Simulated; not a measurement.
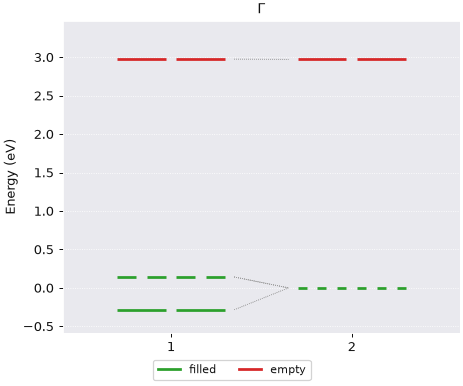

Levels at Γ, each bar one state with spin counted. Zero is the valence top without spin-orbit coupling, and the two sets are aligned on the mean of the six top valence states at Γ.

System: rocksalt MgSe, space group Fm-3m, 2 atoms in the primitive cell, relaxed; cubic a = 5.388 Å. Run without spin-orbit coupling: revPBE with D3(BJ) dispersion, built-in PAW, 8×8×8 k mesh, 420 eV cutoff, Fermi-Dirac smearing of 0.05 eV. Run with it: revPBE with D3(BJ) dispersion, built-in PAW, 8×8×8 k mesh, 420 eV cutoff, fixed occupations. Neither carries moments.

Which column includes spin-orbit coupling?

Answer. Column 1: it splits levels that are degenerate in column 2.

How does spin-orbit coupling split the valence top at Γ?

Answer. The threefold valence top at Γ (six states with spin) splits into a fourfold level on top and a twofold one 0.43 eV below it, the split-off level.

What happens to the direct gaps?

Answer. The vertical gap goes from 2.97 to 2.83 eV at Γ. A third of the splitting is 0.14 eV, which accounts for the change at Γ: the fourfold level rises by about that much.

And the smallest gap over all k points computed?

Answer. It narrows from 2.00 eV (valence top at Γ, conduction bottom at X) to 1.86 eV.

The PAW data sets were made with another functional. LDA, GGA and most meta-GGA functionals understate gaps.

Wall time of the runs with 2 atoms in the input: revPBE+D3(BJ) cell relaxation, 1.2 s on 2 threads of AMD EPYC 9R45 (Zen 5); revPBE+D3(BJ) cell relaxation with spin-orbit coupling, 20 s on one thread of Arm Neoverse V2. Each time covers all that its run computed. The hosts were shared, and the program was a development build.
